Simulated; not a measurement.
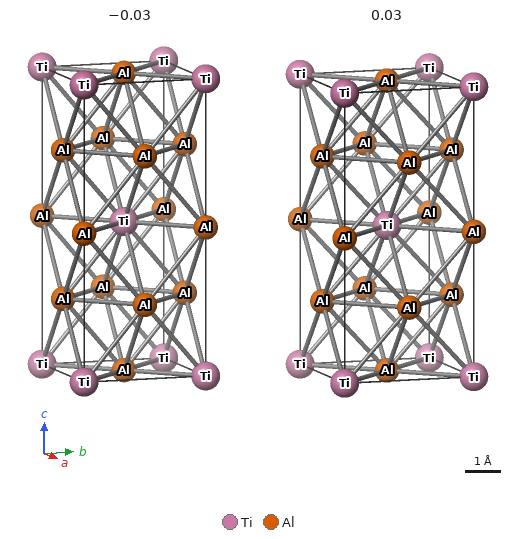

Crystalline TiAl₃ (set up in I4/mmm), under biaxial strain in the a–b plane (c relaxed, atoms fixed by symmetry), with energies (extrapolated to zero smearing) counted from the relaxed crystal, which is the row at zero. The picture shows the first and the last member. A ball-and-stick model of the cell of the calculation, seen slightly off an axis.

Computed with an electronic-structure code: DFT r2SCAN, scalar-relativistic, plane waves, PAW. Settings: plane-wave cutoff 500 eV; k-point mesh 10 × 10 × 4; occupations gaussian; smearing width 0.1 eV; no spin polarisation; force threshold 0.008 eV/Å.

```csv
strain,energy (meV/atom),a (Å),c (Å)
−0.03,26.94,3.709,8.661
−0.02,?,?,?
−0.01,2.69,3.786,8.597
0.0,0.00,3.824,8.564
0.01,2.97,3.862,8.531
0.02,11.05,3.900,8.492
0.03,23.54,3.939,8.450
```

One row is withheld. What does the calculation give there?

Answer. A parabola through three neighbouring rows (−0.03, −0.01, 0.0) gives, with Lagrange weights, (0.3333)(26.94) + (1.0000)(2.69) + (−0.3333)(0.00) = 11.67 meV/atom. The calculation gives 11.51 meV/atom (a = 3.748 Å, c = 8.630 Å). The estimate is 0.16 meV/atom too high. From the first member to the last: Al–Al 2.623 → 2.785 Å, Al–Ti 2.623 → 2.785 Å, Al–Ti 2.851 → 2.888 Å.

The whole series:

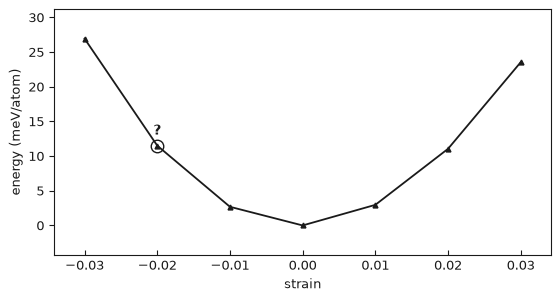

Wall-clock times with 8 atoms in the input, where recorded: r2SCAN single point, 28 s; r2SCAN cell relaxation (6 runs), 96 s to 1.8 min each. They ran on one thread of Intel Xeon Platinum 8488C (Sapphire Rapids). This isn't a like-for-like benchmark. The hosts were shared with other jobs. The program was a development build.
